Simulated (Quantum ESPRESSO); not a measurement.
# FeP2 (Pnnm) in Quantum ESPRESSO: reference runs

How does FeP2 come out in PBE? The cell is run as given.

Program: Quantum ESPRESSO 7.5. These are calculated values, not measurements. Logs are shortened: lines on timing, memory, paths and dates and some standing lists are left out, and cuts for length are marked.

**1. Starting point**

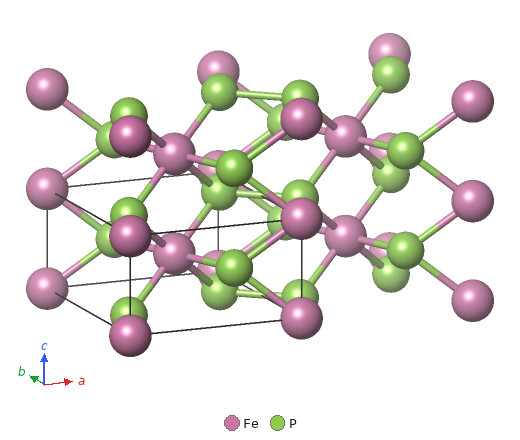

The structure, seen slightly off an axis (iron pink, phosphorus green).

The cell comes from a database or a generator and needn't be the stable form of this composition.

**2. Single point, PBE, collinear spin, ferromagnetic start**

File pw.in:

```
&CONTROL
  calculation = 'scf'
  prefix = 'pwscf'
  outdir = './tmp'
  pseudo_dir = './pseudo'
  tprnfor = .true.
  tstress = .true.
  disk_io = 'low'
/
&SYSTEM
  ibrav = 0
  celldm(1) = 8
  nat = 6
  ntyp = 2
  ecutwfc = 64
  ecutrho = 782
  nbnd = 39
  occupations = 'smearing'
  smearing = 'fd'
  degauss = 0.00367493
  nspin = 2
  starting_magnetization(1) = 0.1875
  starting_magnetization(2) = 0
/
&ELECTRONS
  conv_thr = 1.2d-09
  electron_maxstep = 120
  mixing_beta = 0.3
/
ATOMIC_SPECIES
Fe    55.8450 Fe.pbe-spn-kjpaw_psl.0.2.1.UPF
P     30.9738 P.pbe-n-rrkjus_psl.1.0.0.UPF
CELL_PARAMETERS alat
  1.1617619836669   0.0000000000000   0.0000000000000
  0.0000000000000   1.3291932537112   0.0000000000000
  0.0000000000000   0.0000000000000   0.6414120884397
ATOMIC_POSITIONS crystal
Fe     0.0000000000    0.0000000000    0.0000000000
Fe     0.5000000000    0.5000000000    0.5000000000
P      0.8290004600    0.6305996500    0.0000000000
P      0.1709995400    0.3694003500    0.0000000000
P      0.6709995400    0.1305996500    0.5000000000
P      0.3290004600    0.8694003500    0.5000000000
K_POINTS automatic
6 5 10 0 0 0
```

File pp_density.in:

```
&INPUTPP
  prefix = 'pwscf'
  outdir = './tmp'
  filplot = 'density.dat'
  plot_num = 0
/
&PLOT
  nfile = 1
  filepp(1) = 'density.dat'
  iflag = 3
  output_format = 6
  fileout = 'density.cube'
/
```

File pp_potential.in:

```
&INPUTPP
  prefix = 'pwscf'
  outdir = './tmp'
  filplot = 'potential.dat'
  plot_num = 11
/
&PLOT
  nfile = 1
  filepp(1) = 'potential.dat'
  iflag = 3
  output_format = 6
  fileout = 'potential.cube'
/
```

File pp_spin.in:

```
&INPUTPP
  prefix = 'pwscf'
  outdir = './tmp'
  filplot = 'spin.dat'
  plot_num = 6
/
&PLOT
  nfile = 1
  filepp(1) = 'spin.dat'
  iflag = 3
  output_format = 6
  fileout = 'spin.cube'
/
```

Potentials or basis: SSSP 1.3 efficiency PBE.

Command:

```bash
$ OMP_NUM_THREADS=1 mpirun -n 2 pw.x -nk 2 -in pw.in > pw.out
$ OMP_NUM_THREADS=1 mpirun -n 1 pp.x -in pp_density.in > pp_density.out
$ OMP_NUM_THREADS=1 mpirun -n 1 pp.x -in pp_potential.in > pp_potential.out
$ OMP_NUM_THREADS=1 mpirun -n 1 pp.x -in pp_spin.in > pp_spin.out
```

pw.out:

```text
This program is part of the open-source Quantum ESPRESSO suite
     for quantum simulation of materials; please cite
         "P. Giannozzi et al., J. Phys.:Condens. Matter 21 395502 (2009);
         "P. Giannozzi et al., J. Phys.:Condens. Matter 29 465901 (2017);
         "P. Giannozzi et al., J. Chem. Phys. 152 154105 (2020);
     in publications or presentations arising from this work. More details at

     file Fe.pbe-spn-kjpaw_psl.0.2.1.UPF: wavefunction(s)  3D renormalized
     Message from routine setup:
     using ibrav=0 with symmetry is DISCOURAGED, use correct ibrav instead

     K-points division:     npool     =       2
     Subspace diagonalization in iterative solution of the eigenvalue problem:
     a serial algorithm will be used

     G-vector sticks info
     --------------------
     sticks:   dense  smooth     PW     G-vecs:    dense   smooth      PW
     Sum        6153    2005    597               187189    35047    5703

     Using Slab Decomposition

     bravais-lattice index     =            0
     lattice parameter (alat)  =       8.0000  a.u.
     unit-cell volume          =     507.1219 (a.u.)^3
     number of atoms/cell      =            6
     number of atomic types    =            2
     number of electrons       =        52.00
     number of Kohn-Sham states=           39
     kinetic-energy cutoff     =      64.0000  Ry
     charge density cutoff     =     782.0000  Ry
     scf convergence threshold =      1.2E-09
     mixing beta               =       0.3000
     number of iterations used =            8  plain     mixing
     Exchange-correlation= PBE
                           (   1   4   3   4   0   0   0)

     celldm(1)=   8.000000  celldm(2)=   0.000000  celldm(3)=   0.000000
     celldm(4)=   0.000000  celldm(5)=   0.000000  celldm(6)=   0.000000

     crystal axes: (cart. coord. in units of alat)
               a(1) = (   1.161762   0.000000   0.000000 )
               a(2) = (   0.000000   1.329193   0.000000 )
               a(3) = (   0.000000   0.000000   0.641412 )

     reciprocal axes: (cart. coord. in units 2 pi/alat)
               b(1) = (  0.860762  0.000000  0.000000 )
               b(2) = (  0.000000  0.752336  0.000000 )
               b(3) = (  0.000000  0.000000  1.559060 )

     PseudoPot. # 1 for Fe read from file:
     Fe.pbe-spn-kjpaw_psl.0.2.1.UPF
     Pseudo is Projector augmented-wave + core cor, Zval = 16.0
     Generated using "atomic" code by A. Dal Corso  v.5.0.99 svn rev. 10869
     Shape of augmentation charge: PSQ
     Using radial grid of 1191 points,  6 beta functions with:
                l(1) =   0
                l(2) =   0
                l(3) =   1
                l(4) =   1
                l(5) =   2
                l(6) =   2
     Q(r) pseudized with 0 coefficients

     PseudoPot. # 2 for P  read from file:
     P.pbe-n-rrkjus_psl.1.0.0.UPF
     Pseudo is Ultrasoft + core correction, Zval =  5.0
     Generated using "atomic" code by A. Dal Corso  v.5.1
     Using radial grid of 1147 points,  6 beta functions with:
                l(1) =   0
                l(2) =   0
                l(3) =   1
                l(4) =   1
                l(5) =   2
                l(6) =   2
     Q(r) pseudized with 0 coefficients

     atomic species   valence    mass     pseudopotential
     Fe               16.00    55.84500     Fe( 1.00)
     P                 5.00    30.97380     P ( 1.00)

     Starting magnetic structure
     atomic species   magnetization
     Fe              0.188
     P               0.000

      8 Sym. Ops., with inversion, found ( 4 have fractional translation)

   Cartesian axes

     site n.     atom                  positions (alat units)
         1        Fe     tau(   1) = (   0.0000000   0.0000000   0.0000000  )
         2        Fe     tau(   2) = (   0.5808810   0.6645966   0.3207060  )
         3        P      tau(   3) = (   0.9631012   0.8381888   0.0000000  )
         4        P      tau(   4) = (   0.1986608   0.4910045   0.0000000  )
         5        P      tau(   5) = (   0.7795418   0.1735922   0.3207060  )
         6        P      tau(   6) = (   0.3822202   1.1556011   0.3207060  )

     number of k points=    72  Fermi-Dirac smearing, width (Ry)=  0.0037
                       cart. coord. in units 2pi/alat
        k(    1) = (   0.0000000   0.0000000   0.0000000), wk =   0.0033333
        k(    2) = (   0.0000000   0.0000000   0.1559060), wk =   0.0066667
        k(    3) = (   0.0000000   0.0000000   0.3118120), wk =   0.0066667
        k(    4) = (   0.0000000   0.0000000   0.4677180), wk =   0.0066667
        k(    5) = (   0.0000000   0.0000000   0.6236240), wk =   0.0066667
        k(    6) = (   0.0000000   0.0000000  -0.7795301), wk =   0.0033333
[... 64 lines left out ...]
        k(   71) = (  -0.4303808   0.3009344   0.6236240), wk =   0.0133333
        k(   72) = (  -0.4303808   0.3009344  -0.7795301), wk =   0.0066667

     Dense  grid:   187189 G-vectors     FFT dimensions: (  90,  96,  48)

     Smooth grid:    35047 G-vectors     FFT dimensions: (  48,  60,  30)

     Check: negative core charge=   -0.000008
     Generating pointlists ...
     new r_m :   0.2179 (alat units)  1.7433 (a.u.) for type    1
     new r_m :   0.2177 (alat units)  1.7412 (a.u.) for type    2

     Initial potential from superposition of free atoms

     starting charge      51.9985, renormalised to      52.0000
     Starting wfcs are   42 randomized atomic wfcs
     Checking if some PAW data can be deallocated...

     Self-consistent Calculation

     iteration #  1     ecut=    64.00 Ry     beta= 0.30
     Davidson diagonalization with overlap
     ethr =  1.00E-02,  avg # of iterations =  5.9

     total energy              =    -714.60982002 Ry
     estimated scf accuracy    <       0.91721630 Ry

     total magnetization       =     1.69 Bohr mag/cell
     absolute magnetization    =     3.05 Bohr mag/cell

     iteration #  2     ecut=    64.00 Ry     beta= 0.30
     Davidson diagonalization with overlap
     ethr =  1.76E-03,  avg # of iterations =  2.1

     total energy              =    -714.68953490 Ry
     estimated scf accuracy    <       1.89622580 Ry

     total magnetization       =     1.73 Bohr mag/cell
     absolute magnetization    =     3.14 Bohr mag/cell

     iteration #  3     ecut=    64.00 Ry     beta= 0.30
     Davidson diagonalization with overlap
     ethr =  1.76E-03,  avg # of iterations =  1.5

     total energy              =    -714.89507231 Ry
     estimated scf accuracy    <       0.12662592 Ry

     total magnetization       =     1.58 Bohr mag/cell
     absolute magnetization    =     3.00 Bohr mag/cell

     iteration #  4     ecut=    64.00 Ry     beta= 0.30
     Davidson diagonalization with overlap
     ethr =  2.44E-04,  avg # of iterations =  4.8

     total energy              =    -714.92540359 Ry
     estimated scf accuracy    <       0.04548936 Ry

     total magnetization       =     0.73 Bohr mag/cell
     absolute magnetization    =     1.95 Bohr mag/cell

     iteration #  5     ecut=    64.00 Ry     beta= 0.30
     Davidson diagonalization with overlap
     ethr =  8.75E-05,  avg # of iterations =  2.9

     total energy              =    -714.92816814 Ry
     estimated scf accuracy    <       0.04451043 Ry

     total magnetization       =     0.70 Bohr mag/cell
     absolute magnetization    =     1.91 Bohr mag/cell

     iteration #  6     ecut=    64.00 Ry     beta= 0.30
     Davidson diagonalization with overlap
     ethr =  8.56E-05,  avg # of iterations =  1.1

     total energy              =    -714.93544622 Ry
     estimated scf accuracy    <       0.03364858 Ry

     total magnetization       =     0.56 Bohr mag/cell
     absolute magnetization    =     1.70 Bohr mag/cell

     iteration #  7     ecut=    64.00 Ry     beta= 0.30
     Davidson diagonalization with overlap
     ethr =  6.47E-05,  avg # of iterations =  2.0

     total energy              =    -714.95172185 Ry
     estimated scf accuracy    <       0.00982962 Ry

     total magnetization       =     0.03 Bohr mag/cell
     absolute magnetization    =     0.65 Bohr mag/cell

     iteration #  8     ecut=    64.00 Ry     beta= 0.30
     Davidson diagonalization with overlap
     ethr =  1.89E-05,  avg # of iterations =  3.6

     total energy              =    -714.95404432 Ry
     estimated scf accuracy    <       0.00306299 Ry

     total magnetization       =     0.01 Bohr mag/cell
     absolute magnetization    =     0.44 Bohr mag/cell

     iteration #  9     ecut=    64.00 Ry     beta= 0.30
     Davidson diagonalization with overlap
     ethr =  5.89E-06,  avg # of iterations =  4.4

     total energy              =    -714.95538068 Ry
     estimated scf accuracy    <       0.00059030 Ry

     total magnetization       =     0.00 Bohr mag/cell
     absolute magnetization    =     0.18 Bohr mag/cell

     iteration # 10     ecut=    64.00 Ry     beta= 0.30
     Davidson diagonalization with overlap
     ethr =  1.14E-06,  avg # of iterations =  4.4

     total energy              =    -714.95564941 Ry
     estimated scf accuracy    <       0.00016173 Ry

     total magnetization       =     0.00 Bohr mag/cell
     absolute magnetization    =     0.11 Bohr mag/cell

     iteration # 11     ecut=    64.00 Ry     beta= 0.30
     Davidson diagonalization with overlap
     ethr =  3.11E-07,  avg # of iterations =  2.6

     total energy              =    -714.95581090 Ry
     estimated scf accuracy    <       0.00001300 Ry

     total magnetization       =     0.00 Bohr mag/cell
     absolute magnetization    =     0.02 Bohr mag/cell

     iteration # 12     ecut=    64.00 Ry     beta= 0.30
     Davidson diagonalization with overlap
     ethr =  2.50E-08,  avg # of iterations =  4.8

     total energy              =    -714.95584324 Ry
     estimated scf accuracy    <       0.00000214 Ry

     total magnetization       =     0.00 Bohr mag/cell
     absolute magnetization    =     0.01 Bohr mag/cell

     iteration # 13     ecut=    64.00 Ry     beta= 0.30
     Davidson diagonalization with overlap
     ethr =  4.11E-09,  avg # of iterations =  2.9

     total energy              =    -714.95585181 Ry
     estimated scf accuracy    <       0.00000194 Ry

     total magnetization       =     0.00 Bohr mag/cell
     absolute magnetization    =     0.01 Bohr mag/cell

     iteration # 14     ecut=    64.00 Ry     beta= 0.30
     Davidson diagonalization with overlap
     ethr =  3.73E-09,  avg # of iterations =  2.3

     total energy              =    -714.95586091 Ry
     estimated scf accuracy    <       0.00000114 Ry

     total magnetization       =    -0.00 Bohr mag/cell
     absolute magnetization    =     0.00 Bohr mag/cell

     iteration # 15     ecut=    64.00 Ry     beta= 0.30
     Davidson diagonalization with overlap
     ethr =  2.20E-09,  avg # of iterations =  2.0

     total energy              =    -714.95586393 Ry
     estimated scf accuracy    <       0.00000003 Ry

     total magnetization       =     0.00 Bohr mag/cell
     absolute magnetization    =     0.00 Bohr mag/cell

     iteration # 16     ecut=    64.00 Ry     beta= 0.30
     Davidson diagonalization with overlap
     ethr =  6.51E-11,  avg # of iterations =  5.1

     total energy              =    -714.95586530 Ry
     estimated scf accuracy    <          7.8E-09 Ry

     total magnetization       =     0.00 Bohr mag/cell
     absolute magnetization    =     0.00 Bohr mag/cell

     iteration # 17     ecut=    64.00 Ry     beta= 0.30
     Davidson diagonalization with overlap
     ethr =  1.50E-11,  avg # of iterations =  2.3

     total energy              =    -714.95586598 Ry
     estimated scf accuracy    <          1.9E-09 Ry

     total magnetization       =     0.00 Bohr mag/cell
     absolute magnetization    =     0.00 Bohr mag/cell

     iteration # 18     ecut=    64.00 Ry     beta= 0.30
     Davidson diagonalization with overlap
     ethr =  3.73E-12,  avg # of iterations =  3.2

     Magnetic moment per site  (integrated on atomic sphere of radius R)
     atom   1 (R=0.218)  charge= 14.0595  magn= -0.0000
     atom   2 (R=0.218)  charge= 14.0595  magn= -0.0000
     atom   3 (R=0.218)  charge=  2.5433  magn=  0.0000
     atom   4 (R=0.218)  charge=  2.5433  magn=  0.0000
     atom   5 (R=0.218)  charge=  2.5433  magn=  0.0000
     atom   6 (R=0.218)  charge=  2.5433  magn=  0.0000

     End of self-consistent calculation

     Number of k-points >= 100: set verbosity='high' to print the bands.

     the Fermi energy is    13.6646 ev

!    total energy              =    -714.95586663 Ry
     estimated scf accuracy    <          5.0E-10 Ry
     smearing contrib. (-TS)   =      -0.00004302 Ry
     internal energy E=F+TS    =    -714.95582361 Ry

     The total energy is F=E-TS. E is the sum of the following terms:
     one-electron contribution =    -336.71117093 Ry
     hartree contribution      =     198.68827703 Ry
     xc contribution           =     -87.56024397 Ry
     ewald contribution        =    -337.05985760 Ry
     one-center paw contrib.   =    -152.31282813 Ry

     total magnetization       =    -0.00 Bohr mag/cell
     absolute magnetization    =     0.00 Bohr mag/cell

     convergence has been achieved in  18 iterations

     Forces acting on atoms (cartesian axes, Ry/au):

     atom    1 type  1   force =     0.00000000    0.00000000   -0.00000000
     atom    2 type  1   force =     0.00000000    0.00000000    0.00000000
     atom    3 type  2   force =     0.00239420    0.00850849   -0.00000000
     atom    4 type  2   force =    -0.00239420   -0.00850849    0.00000000
     atom    5 type  2   force =    -0.00239420    0.00850849   -0.00000000
     atom    6 type  2   force =     0.00239420   -0.00850849   -0.00000000

     Total force =     0.017678     Total SCF correction =     0.000012

     Computing stress (Cartesian axis) and pressure

          total   stress  (Ry/bohr**3)                   (kbar)     P=       27.52
   0.00030688   0.00000000   0.00000000           45.14        0.00        0.00
   0.00000000   0.00012292   0.00000000            0.00       18.08        0.00
   0.00000000   0.00000000   0.00013134            0.00        0.00       19.32

=------------------------------------------------------------------------------=
   JOB DONE.
=------------------------------------------------------------------------------=
```

Run time: 2.9 min. Hardware: 2 MPI ranks of AMD EPYC 9R45 (Zen 5), shared host; peak memory 1.3 GiB.

Results:

```yaml
Free_energy: -9727.4701 eV
Pressure: 2.8 GPa
Largest_force: 0.227 eV/Å
Band_gap_on_the_k_mesh: 0.43 eV, indirect (least direct gap 0.72 eV)
Net_moment: 0.00 μB per cell
Absolute_moment: 0.00 μB per cell
Valence_electrons_inside_the_program's_atomic_spheres: Fe 14.06; P 2.54
```

Forces on the atoms (eV/Å):
```
Fe   0.000  0.000  0.000
Fe   0.000  0.000  0.000
P    0.062  0.219  0.000
P   -0.062 -0.219  0.000
P   -0.062  0.219  0.000
P    0.062 -0.219  0.000
```

Stress tensor (GPa, compression positive):
```
4.51 0.00 0.00
0.00 1.81 0.00
0.00 0.00 1.93
```

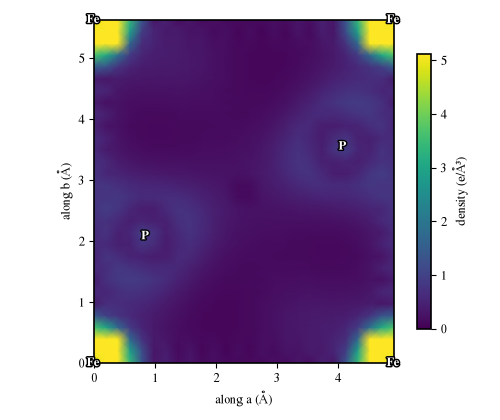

Electron density as the program wrote it (valence pseudo-density) in the ab plane at z = 0.000 (fractional), which holds Fe and P.

Caveat: the starting moments collapsed, and a magnetic state may lie lower; an odd mesh through Γ misses points on the zone boundary, where band edges often lie. As with any semilocal functional, this PBE gap is likely too small.
